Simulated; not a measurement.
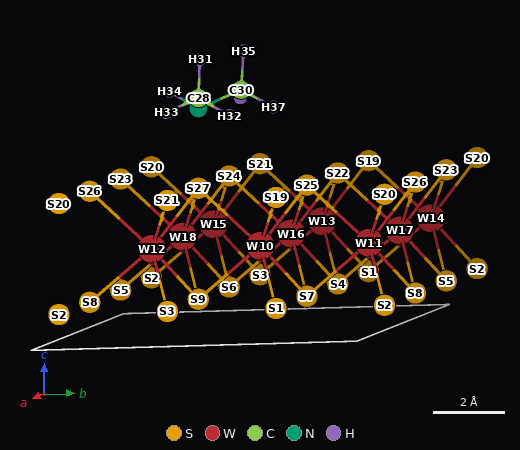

Starting structure of a slab of composition H₇W₉C₂S₁₈N (cut from the R3m phase). Style: ball-and-stick. Shown: the cell of the calculation, outlined in the plane, without the vacuum (origin shifted), slightly off an axis.

Case: 1 Me2NH a cell, flat, over a top S site. The slab is the (0 0 1) face of WS2 with Me2NH on it. 9 atoms are held fixed.

All numbers below come from DFT PBE+D3(BJ), scalar-relativistic, plane waves, PAW.

Input file:
```yaml
crystal:
  lattice:
    - [9.4716094093, 0.0, 0.0]
    - [-4.7358047046, 8.2026543632, 0.0]
    - [0.0, 0.0, 22.7117666258]
  atoms:
    - { symbol: S, position: [0.4444444444, 0.2222222222, 0.3522403225] }
    - { symbol: S, position: [0.4444444444, 0.5555555556, 0.3522403225] }
    - { symbol: S, position: [0.4444444444, 0.8888888889, 0.3522403225] }
    - { symbol: S, position: [0.7777777778, 0.2222222222, 0.3522403225] }
    - { symbol: S, position: [0.7777777778, 0.5555555556, 0.3522403225] }
    - { symbol: S, position: [0.7777777778, 0.8888888889, 0.3522403225] }
    - { symbol: S, position: [0.1111111111, 0.2222222222, 0.3522403225] }
    - { symbol: S, position: [0.1111111111, 0.5555555556, 0.3522403225] }
    - { symbol: S, position: [0.1111111111, 0.8888888889, 0.3522403225] }
    - { symbol: W, position: [0.2222222222, 0.1111111111, 0.4216775572] }
    - { symbol: W, position: [0.2222222222, 0.4444444444, 0.4216775572] }
    - { symbol: W, position: [0.2222222222, 0.7777777778, 0.4216775572] }
    - { symbol: W, position: [0.5555555556, 0.1111111111, 0.4216775572] }
    - { symbol: W, position: [0.5555555556, 0.4444444444, 0.4216775572] }
    - { symbol: W, position: [0.5555555556, 0.7777777778, 0.4216775572] }
    - { symbol: W, position: [0.8888888889, 0.1111111111, 0.4216775572] }
    - { symbol: W, position: [0.8888888889, 0.4444444444, 0.4216775572] }
    - { symbol: W, position: [0.8888888889, 0.7777777778, 0.4216775572] }
    - { symbol: S, position: [0.4444444444, 0.2222222222, 0.4911137057] }
    - { symbol: S, position: [0.4444444444, 0.5555555556, 0.4911137057] }
    - { symbol: S, position: [0.4444444444, 0.8888888889, 0.4911137057] }
    - { symbol: S, position: [0.7777777778, 0.2222222222, 0.4911137057] }
    - { symbol: S, position: [0.7777777778, 0.5555555556, 0.4911137057] }
    - { symbol: S, position: [0.7777777778, 0.8888888889, 0.4911137057] }
    - { symbol: S, position: [0.1111111111, 0.2222222222, 0.4911137057] }
    - { symbol: S, position: [0.1111111111, 0.5555555556, 0.4911137057] }
    - { symbol: S, position: [0.1111111111, 0.8888888889, 0.4911137057] }
    - { symbol: C, position: [0.2757959046, 0.9363072495, 0.6106904892] }
    - { symbol: "N", position: [0.1111111111, 0.8888888889, 0.5906215968] }
    - { symbol: C, position: [0.065524709, 1.0075185264, 0.6106904892] }
    - { symbol: H, position: [0.283291998, 0.9423104643, 0.659594655] }
    - { symbol: H, position: [0.3657639539, 1.0563666199, 0.5917575719] }
    - { symbol: H, position: [0.3080558197, 0.8446362516, 0.5954032592] }
    - { symbol: H, position: [0.0305766753, 0.7766023524, 0.6100256356] }
    - { symbol: H, position: [0.0678826171, 1.0152664528, 0.659594655] }
    - { symbol: H, position: [-0.0599227847, 0.9692553444, 0.5954032592] }
    - { symbol: H, position: [0.1492738007, 1.1296871132, 0.5917575719] }
basis:
  ecutwfc: 420
kpoints:
  mp_grid: { grid: [2, 2, 1] }
hamiltonian:
  xc: pbe
  dispersion: d3bj
scf:
  occupations: { method: gaussian, width: 0.05 }
output:
  forces: true
  eigenvalues: true
  write_density: true
  write_potential: true
  elf: true
  volumetric_format: npy
relax:
  adjacent_minimum: "off"
  f_tol: 0.04
  max_steps: 100
  constraints: [{ sites: [0, 1, 2, 3, 4, 5, 6, 7, 8] }]
efield:
  axis: 3
  dipole_correction: true
  ramp_width: 0.04
```

Launched with:
```bash
dft run input.yaml --threads 4 --pin off --max-ram 10240MiB --backend cpu --events-out ev --progress --plain --runs-dir out
```

> What does the optimiser find from here?

H36 moves most: 2.29 Å at 80° to the normal (+c side). By element the largest moves are H 2.29 Å, C 2.10 Å, N 1.75 Å. S and W stay in place. The lattice vectors keep their values. Among the contacts that change: S27–N29 2.260 → 3.165 Å, N29–H34 1.047 → 1.019 Å, C28–H32 1.111 → 1.100 Å, C28–N29 1.464 → 1.455 Å. Bond angles that change, for instance: C28–N29–C30 110.2° → 113.3°, N29–C30–H35 111.0° → 113.8°, C28–N29–H34 107.7° → 110.5°. After 23 accepted moves (24 points after the start) the energy has fallen by 1.140 eV per cell of the calculation. The largest force component goes from 3.1 to 0.0088 eV/Å. 1 step only repeated the SCF at the same geometry. The run took 11 min on 4 threads of Arm Neoverse V2, with other jobs on the host, peak memory 5.3 GiB.

After the run, drawn alike:

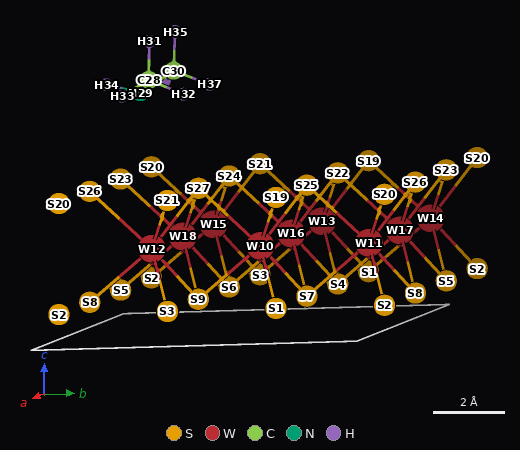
